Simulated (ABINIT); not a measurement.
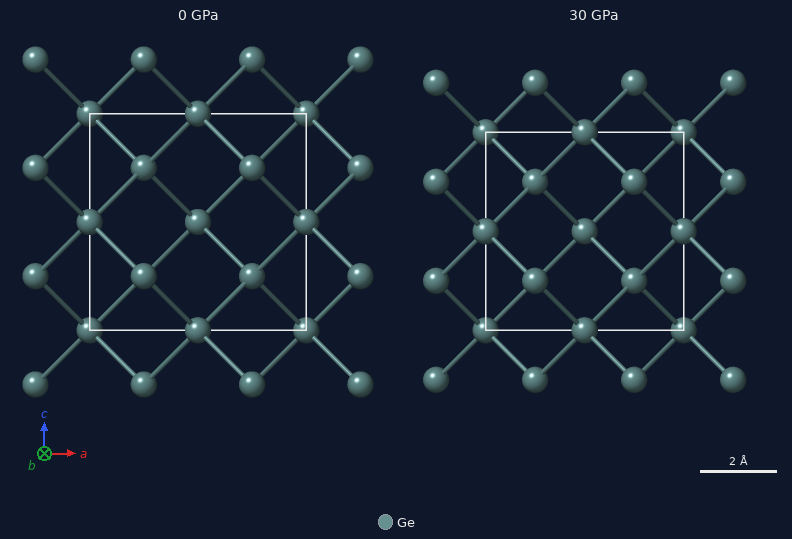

A crystal of Ge (set up in Fd-3m), relaxed (cell and atoms) at several target pressures. The picture shows the first and the last member. Style: ball-and-stick. Shown: the conventional cell (4 times the calculation's cell), along the b axis. Lengths and directions refer to the drawn axes.

Computed with ABINIT 10.8.3: PBE, JTH PAW PBE v2.0. Settings: plane-wave cutoff 598.7 eV; k-point mesh 8 × 8 × 8; occupations fermi-dirac; smearing width 0.05 eV; no spin polarisation.

```tsv
pressure (GPa)	volume (Å³/atom)	a (Å)
0	23.957	5.766
5	22.280	5.628
10	21.121	5.528
20	?	?
30	18.303	5.271
```

Q: Fill in the missing row.

A: Murnaghan's form V = V₀(1 + B′P/B₀)^(−1/B′), with V₀ = 23.957 Å³ from the row at zero pressure, fits the other rows with B₀ = 59.5 GPa and B′ = 4.26 (largest miss 0.016 Å³). At 20 GPa it gives 23.957 × (1 + 4.26 × 20/59.5)^(−1/4.26) = 19.446 Å³ per atom. The calculation gives 19.468 Å³/atom (a = 5.380 Å). The estimate is 0.022 Å³/atom too low. From the first member to the last: Ge–Ge 2.497 → 2.282 Å.

The whole series:

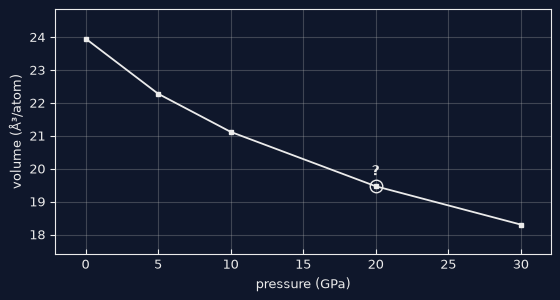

Whether another phase lies lower wasn't checked.

Cost: 5 timed runs behind this (PBE cell relaxation; inputs of 2 atoms) took 1.7 to 3 min of wall time each (median 2.5 min), on one thread of Arm Neoverse V1. Launch command: `abinit run.abi > log 2>&1`. The hosts were shared with other jobs.
